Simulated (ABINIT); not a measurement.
# Ta (Fm-3m) in ABINIT: a series of runs

One crystal, Ta, is run at these levels: LDA, PBEsol, r2SCAN; tasks: equation of state.

Everything below comes from runs of ABINIT 10.8.3 (patched build). Logs are shortened: lines on timing, memory, paths and dates and some standing lists are left out, and cuts for length are marked. The log counts tension as positive stress, the text compression.

## Step 1: The crystal as given

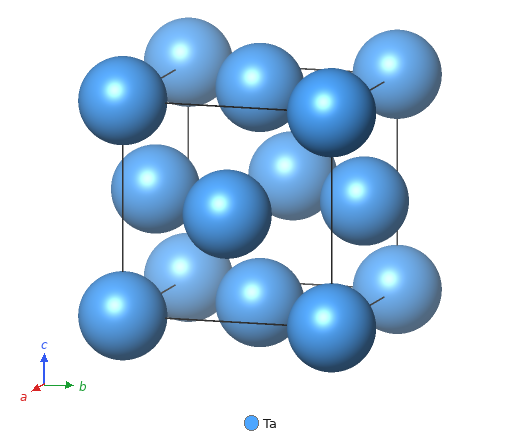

The structure, seen slightly off an axis (tantalum blue).

This isn't the form of Ta at room conditions, which is bcc.

## Step 2: Equation of state, LDA

run.abi

```
ndtset 7
getwfk -1
scalecart1 3*0.9795861087
scalecart2 3*0.9864848297
scalecart3 3*0.9932883884
scalecart4 3*1.0000000000
scalecart5 3*1.0066227096
scalecart6 3*1.0131594038
scalecart7 3*1.0196128224

pp_dirpath "./"
pseudos "Ta.LDA_PW-JTH.xml"

acell 3*1.0
rprim
     0.0000000000     3.9873221230     3.9873221230
     3.9873221230     0.0000000000     3.9873221230
     3.9873221230     3.9873221230     0.0000000000
ntypat 1
znucl 73
natom 1
typat 1
xred
     0.0000000000     0.0000000000     0.0000000000

ecut 19.0
pawecutdg 38.0

kptopt 1
ngkpt 11 11 11
nshiftk 1
shiftk 0.0 0.0 0.0

ixc 7

nband 11
occopt 3
tsmear 0.00183747

nstep 100
tolvrs 1.0e-9

iomode 3
prtwf 1
prtden 0
prteig 0
prtebands 0
```

Potentials or basis: JTH PAW LDA v2.0.

Run with:

```console
abinit run.abi > log 2>&1
```

run.abo:

```text
.Version 10.8.3 of ABINIT
 DATASET    1 : space group Fm -3 m (#225); Bravais cF (face-center cubic)
================================================================================
 Values of the parameters that define the memory need for DATASET  1.
     intxc =       0    ionmov =       0      iscf =      17    lmnmax =      18
     lnmax =       6     mgfft =      24  mpssoang =       3    mqgrid =    3001
     natom =       1  nloc_mem =       2    nspden =       1   nspinor =       1
    nsppol =       1      nsym =      48    n1xccc =       1    ntypat =       1
    occopt =       3   xclevel =       1
       mpw =         495          nfft =       13824          nkpt =          56
 PAW method is used; the additional fine FFT grid is defined by:
   mgfftf=        32    nfftf =     32768
================================================================================
================================================================================
[... 71 lines left out ...]
 DATASET    7 : space group Fm -3 m (#225); Bravais cF (face-center cubic)
================================================================================
 Values of the parameters that define the memory need for DATASET  7.
     intxc =       0    ionmov =       0      iscf =      17    lmnmax =      18
     lnmax =       6     mgfft =      24  mpssoang =       3    mqgrid =    3001
     natom =       1  nloc_mem =       2    nspden =       1   nspinor =       1
    nsppol =       1      nsym =      48    n1xccc =       1    ntypat =       1
    occopt =       3   xclevel =       1
       mpw =         542          nfft =       13824          nkpt =          56
 PAW method is used; the additional fine FFT grid is defined by:
   mgfftf=        32    nfftf =     32768
================================================================================
================================================================================

--------------------------------------------------------------------------------
------------- Echo of variables that govern the present computation ------------
--------------------------------------------------------------------------------
 -outvars: echo values of preprocessed input variables --------
            acell      1.0000000000E+00  1.0000000000E+00  1.0000000000E+00 Bohr
              amu      1.80947900E+02
             ecut      1.90000000E+01 Hartree
           getwfk          -1
                       outvar_i_n : Printing only first  50 k-points.
              ixc           7
           jdtset        1    2    3    4    5    6    7
                       outvar_i_n : Printing only first  50 k-points.
         kptrlatt       11    0    0      0   11    0      0    0   11
          kptrlen1     6.07619388E+01
          kptrlen2     6.11898539E+01
          kptrlen3     6.16118662E+01
          kptrlen4     6.20281753E+01
          kptrlen5     6.24389699E+01
          kptrlen6     6.28444291E+01
          kptrlen7     6.32447228E+01
            natom           1
            nband          11
           ndtset           7
            ngfft          24      24      24
          ngfftdg          32      32      32
             nkpt          56
            nstep         100
             nsym          48
           ntypat           1
                       prtocc : prtvol=0, do not print more k-points.
           occopt           3
        pawecutdg      3.80000000E+01 Hartree
           prtden           0
        prtebands           0
           prteig           0
            rprim1     0.0000000000E+00  3.9059253626E+00  3.9059253626E+00
                       3.9059253626E+00  0.0000000000E+00  3.9059253626E+00
                       3.9059253626E+00  3.9059253626E+00  0.0000000000E+00
            rprim2     0.0000000000E+00  3.9334327855E+00  3.9334327855E+00
                       3.9334327855E+00  0.0000000000E+00  3.9334327855E+00
                       3.9334327855E+00  3.9334327855E+00  0.0000000000E+00
            rprim3     0.0000000000E+00  3.9605607656E+00  3.9605607656E+00
                       3.9605607656E+00  0.0000000000E+00  3.9605607656E+00
                       3.9605607656E+00  3.9605607656E+00  0.0000000000E+00
            rprim4     0.0000000000E+00  3.9873221230E+00  3.9873221230E+00
                       3.9873221230E+00  0.0000000000E+00  3.9873221230E+00
                       3.9873221230E+00  3.9873221230E+00  0.0000000000E+00
            rprim5     0.0000000000E+00  4.0137289995E+00  4.0137289995E+00
                       4.0137289995E+00  0.0000000000E+00  4.0137289995E+00
                       4.0137289995E+00  4.0137289995E+00  0.0000000000E+00
            rprim6     0.0000000000E+00  4.0397929049E+00  4.0397929049E+00
                       4.0397929049E+00  0.0000000000E+00  4.0397929049E+00
                       4.0397929049E+00  4.0397929049E+00  0.0000000000E+00
            rprim7     0.0000000000E+00  4.0655247636E+00  4.0655247636E+00
                       4.0655247636E+00  0.0000000000E+00  4.0655247636E+00
                       4.0655247636E+00  4.0655247636E+00  0.0000000000E+00
          spgroup         225
           tolvrs      1.00000000E-09
           tsmear      1.83747000E-03 Hartree
            typat      1
           useylm           1
                       outvars : Printing only first  50 k-points.
            znucl       73.00000

================================================================================

 chkinp: Checking input parameters for consistency, jdtset=   1.

 chkinp: Checking input parameters for consistency, jdtset=   2.

 chkinp: Checking input parameters for consistency, jdtset=   3.

 chkinp: Checking input parameters for consistency, jdtset=   4.
[... 22 lines left out ...]
 Real(R)+Recip(G) space primitive vectors, cartesian coordinates (Bohr,Bohr^-1):
 R(1)=  0.0000000  3.9059254  3.9059254  G(1)= -0.1280106  0.1280106  0.1280106
 R(2)=  3.9059254  0.0000000  3.9059254  G(2)=  0.1280106 -0.1280106  0.1280106
 R(3)=  3.9059254  3.9059254  0.0000000  G(3)=  0.1280106  0.1280106 -0.1280106
 Unit cell volume ucvol=  1.1917957E+02 bohr^3
 Angles (23,13,12)=  6.00000000E+01  6.00000000E+01  6.00000000E+01 degrees

 Coarse grid specifications (used for wave-functions):

 getcut: wavevector=  0.0000  0.0000  0.0000  ngfft=  24  24  24
         ecut(hartree)=     19.000   => boxcut(ratio)=   2.21427

 getcut : COMMENT -
  Note that boxcut > 2.2 ; recall that boxcut=Gcut(box)/Gcut(sphere) = 2
  is sufficient for exact treatment of convolution.
  Such a large boxcut is a waste : you could raise ecut
  e.g. ecut=   23.289189 Hartrees makes boxcut=2

 Fine grid specifications (used for densities):

 getcut: wavevector=  0.0000  0.0000  0.0000  ngfft=  32  32  32
         ecut(hartree)=     38.000   => boxcut(ratio)=   2.08763

--- Pseudopotential description ------------------------------------------------
- pspini: atom type   1  psp file is ./Ta.LDA_PW-JTH.xml
 Pseudopotential format is: paw10
 basis_size (lnmax)=  6 (lmn_size= 18), orbitals=   0   0   1   1   2   2
 Spheres core radius: rc_sph= 2.41973345
 Shapefunction is SIN type: shapef(r)=[sin(pi*r/rshp)/(pi*r/rshp)]**2
 Radius for shape functions =  2.11065461
 Compensation charge density is not taken into account in XC energy/potential

   9.83661184E+02                                ecore*ucvol(ha*bohr**3)
--------------------------------------------------------------------------------

[... 7 lines left out ...]

     iter   Etot(hartree)      deltaE(h)  residm     nres2
 ETOT  1  -58.013731673525    -5.801E+01 1.017E+01 2.412E+00
 ETOT  2  -59.245871439185    -1.232E+00 1.943E-01 1.846E+00
 ETOT  3  -59.238735494360     7.136E-03 4.406E-02 4.736E-01
 ETOT  4  -59.236504777096     2.231E-03 5.394E-03 6.427E-03
 ETOT  5  -59.236768172863    -2.634E-04 4.889E-03 1.920E-02
 ETOT  6  -59.236680188253     8.798E-05 8.543E-04 4.513E-05
 ETOT  7  -59.236687050006    -6.862E-06 2.022E-03 2.092E-04
 ETOT  8  -59.236685945394     1.105E-06 3.962E-04 9.386E-06
 ETOT  9  -59.236685960290    -1.490E-08 1.197E-03 5.004E-06
 ETOT 10  -59.236685945512     1.478E-08 1.013E-03 5.563E-08
 ETOT 11  -59.236685946981    -1.469E-09 2.236E-03 4.567E-08
[... 1151 lines left out ...]
 Cartesian components of stress tensor (hartree/bohr^3)
  sigma(1 1)=  6.63141864E-04  sigma(3 2)=  0.00000000E+00
  sigma(2 2)=  6.63141864E-04  sigma(3 1)=  0.00000000E+00
  sigma(3 3)=  6.63141864E-04  sigma(2 1)=  0.00000000E+00

-Cartesian components of stress tensor (GPa)         [Pressure= -1.9510E+01 GPa]
- sigma(1 1)=  1.95103072E+01  sigma(3 2)=  0.00000000E+00
- sigma(2 2)=  1.95103072E+01  sigma(3 1)=  0.00000000E+00
- sigma(3 3)=  1.95103072E+01  sigma(2 1)=  0.00000000E+00

== END DATASET(S) ==============================================================
================================================================================

 -outvars: echo values of variables after computation  --------
            acell      1.0000000000E+00  1.0000000000E+00  1.0000000000E+00 Bohr
           etotal1    -5.9236685947E+01
           etotal2    -5.9236597350E+01
           etotal3    -5.9236161652E+01
           etotal4    -5.9235401878E+01
           etotal5    -5.9234346034E+01
           etotal6    -5.9233026941E+01
           etotal7    -5.9231474642E+01
            fcart1    -0.0000000000E+00 -0.0000000000E+00 -0.0000000000E+00
            fcart2    -0.0000000000E+00 -0.0000000000E+00 -0.0000000000E+00
            fcart3    -0.0000000000E+00 -0.0000000000E+00 -0.0000000000E+00
            fcart4    -0.0000000000E+00 -0.0000000000E+00 -0.0000000000E+00
            fcart5    -0.0000000000E+00 -0.0000000000E+00 -0.0000000000E+00
            fcart6    -0.0000000000E+00 -0.0000000000E+00 -0.0000000000E+00
            fcart7    -0.0000000000E+00 -0.0000000000E+00 -0.0000000000E+00
            rprim1     0.0000000000E+00  3.9059253626E+00  3.9059253626E+00
                       3.9059253626E+00  0.0000000000E+00  3.9059253626E+00
                       3.9059253626E+00  3.9059253626E+00  0.0000000000E+00
            rprim2     0.0000000000E+00  3.9334327855E+00  3.9334327855E+00
                       3.9334327855E+00  0.0000000000E+00  3.9334327855E+00
                       3.9334327855E+00  3.9334327855E+00  0.0000000000E+00
            rprim3     0.0000000000E+00  3.9605607656E+00  3.9605607656E+00
                       3.9605607656E+00  0.0000000000E+00  3.9605607656E+00
[... 9 lines left out ...]
                       4.0397929049E+00  4.0397929049E+00  0.0000000000E+00
            rprim7     0.0000000000E+00  4.0655247636E+00  4.0655247636E+00
                       4.0655247636E+00  0.0000000000E+00  4.0655247636E+00
                       4.0655247636E+00  4.0655247636E+00  0.0000000000E+00
           strten1    -2.9444695038E-05 -2.9444695038E-05 -2.9444695038E-05
                       0.0000000000E+00  0.0000000000E+00  0.0000000000E+00
           strten2     1.1420515684E-04  1.1420515684E-04  1.1420515684E-04
                       0.0000000000E+00  0.0000000000E+00  0.0000000000E+00
           strten3     2.4605037586E-04  2.4605037586E-04  2.4605037586E-04
                       0.0000000000E+00  0.0000000000E+00  0.0000000000E+00
           strten4     3.6772329240E-04  3.6772329240E-04  3.6772329240E-04
                       0.0000000000E+00  0.0000000000E+00  0.0000000000E+00
           strten5     4.7785192941E-04  4.7785192941E-04  4.7785192941E-04
                       0.0000000000E+00  0.0000000000E+00  0.0000000000E+00
           strten6     5.7527497695E-04  5.7527497695E-04  5.7527497695E-04
                       0.0000000000E+00  0.0000000000E+00  0.0000000000E+00
           strten7     6.6314186386E-04  6.6314186386E-04  6.6314186386E-04
                       0.0000000000E+00  0.0000000000E+00  0.0000000000E+00
 Calculation completed.
```

It took 35 s on 1 thread of Intel Xeon 6975P-C (Granite Rapids), shared host; peak memory 0.11 GiB.

Results:

| Quantity | Value |
| --- | --- |
| Equilibrium volume | 17.76 Å³/atom |
| Bulk modulus | 209 GPa |
| Pressure derivative of the bulk modulus | 3.7 |

Energy against volume, from the lowest point:
| volume (Å³/atom) | energy (meV/atom) |
| --- | --- |
| 17.661 | 0.00 |
| 18.036 | 2.41 |
| 18.412 | 14.27 |
| 18.788 | 34.94 |
| 19.164 | 63.67 |
| 19.539 | 99.57 |
| 19.915 | 141.81 |

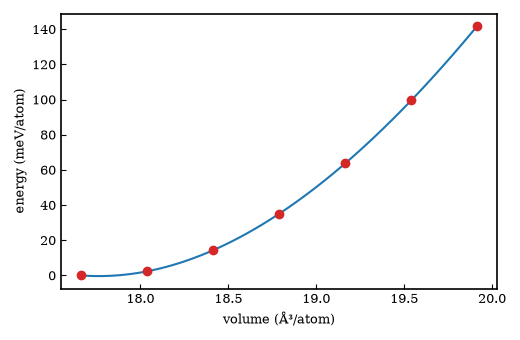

E(V) and its fit.

Caveat: pressures at fixed basis lie under the slope of the energies. Zero-point motion and thermal expansion aren't in these numbers.

## Step 3: Equation of state, PBEsol

Edit run.abi of step 2 so:

```diff
@@ -11,3 +11,3 @@
 pp_dirpath "./"
-pseudos "Ta.LDA_PW-JTH.xml"
+pseudos "Ta.GGA_PBE-JTH.xml"
 
@@ -27,2 +27,3 @@
 pawecutdg 38.0
+pawxcdev 0
 
@@ -33,3 +34,3 @@
 
-ixc 7
+ixc -116133
```

Potentials or basis: JTH PAW PBE v2.0.

Run with:

```console
abinit run.abi > log 2>&1
```

Wall time 40 s (1 thread of Intel Xeon 6975P-C (Granite Rapids), shared host); peak memory 0.13 GiB.

Results (log left out):

* Equilibrium volume: 18.26 Å³/atom
* Bulk modulus: 201 GPa
* Pressure derivative of the bulk modulus: 3.6

Energy against volume, from the lowest point:
```tsv
volume (Å³/atom)	energy (meV/atom)
17.661	12.06
18.036	0.99
18.412	0.00
18.788	8.40
19.164	25.39
19.539	50.09
19.915	81.65
```

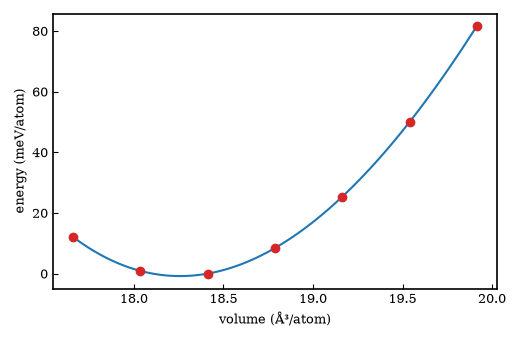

E(V) and its fit.

Caveat: pressures at fixed basis lie under the slope of the energies; the PAW data sets were made with another functional, which shifts forces and pressure a little. The run has no spin-orbit coupling, so splittings on Ta are missing.

## Step 4: Equation of state, r2SCAN

Edit run.abi of step 3 so:

```diff
@@ -25,5 +25,4 @@
 
-ecut 19.0
-pawecutdg 38.0
-pawxcdev 0
+ecut 23.0
+pawecutdg 45.0
 
@@ -34,3 +33,5 @@
 
-ixc -116133
+ixc -497498
+usekden 1
+pawxcdev 0
 
@@ -41,3 +42,3 @@
 nstep 100
-tolvrs 1.0e-9
+tolvrs 1.0e-7
```

Run with:

```console
abinit run.abi > log 2>&1
```

Wall time 2.7 min (1 thread of Intel Xeon 6975P-C (Granite Rapids), shared host); peak memory 0.15 GiB.

Results (log left out):

* Equilibrium volume: 18.68 Å³/atom
* Bulk modulus: 200 GPa
* Pressure derivative of the bulk modulus: 3.6

Energy against volume, from the lowest point:
```
volume (Å³/atom)  energy (meV/atom)
          17.661              38.01
          18.036              14.91
          18.412               2.39
          18.788               0.00
          19.164               7.47
          19.539              22.79
          19.915              45.80
```

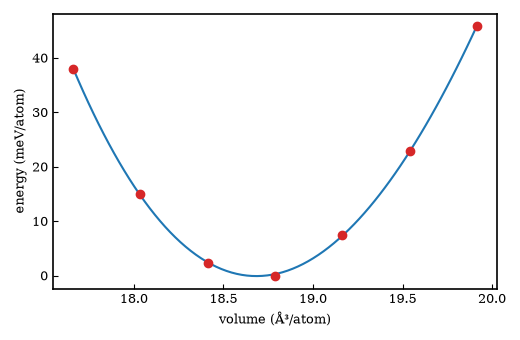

Energy against volume with the fitted curve.

Caveat: pressures at fixed basis lie under the slope of the energies; the PAW data sets were made with another functional, which shifts forces and pressure a little.

## Step 5: Summary

| level | potentials or basis | cutoff (eV) | fine-grid cutoff | V0 (Å³/atom) | B0 (GPa) |
| --- | --- | --- | --- | --- | --- |
| LDA | JTH PAW LDA v2.0 | 517 | 1034.03 eV | 17.76 | 209 |
| PBEsol | JTH PAW PBE v2.0 | 517 | 1034.03 eV | 18.26 | 201 |
| r2SCAN | JTH PAW PBE v2.0 | 626 | 1224.51 eV | 18.68 | 200 |

Alike in all rows: task equation of state; no spin polarisation; cell as given; k mesh 11 × 11 × 11; smearing fermi-dirac 0.05 eV.

Caveats: pressures at fixed basis lie under the slope of the energies; the PAW data sets were made with another functional, which shifts forces and pressure a little (some runs).

Total energies depend on the potentials used, so only differences within one code and one set of settings carry meaning.
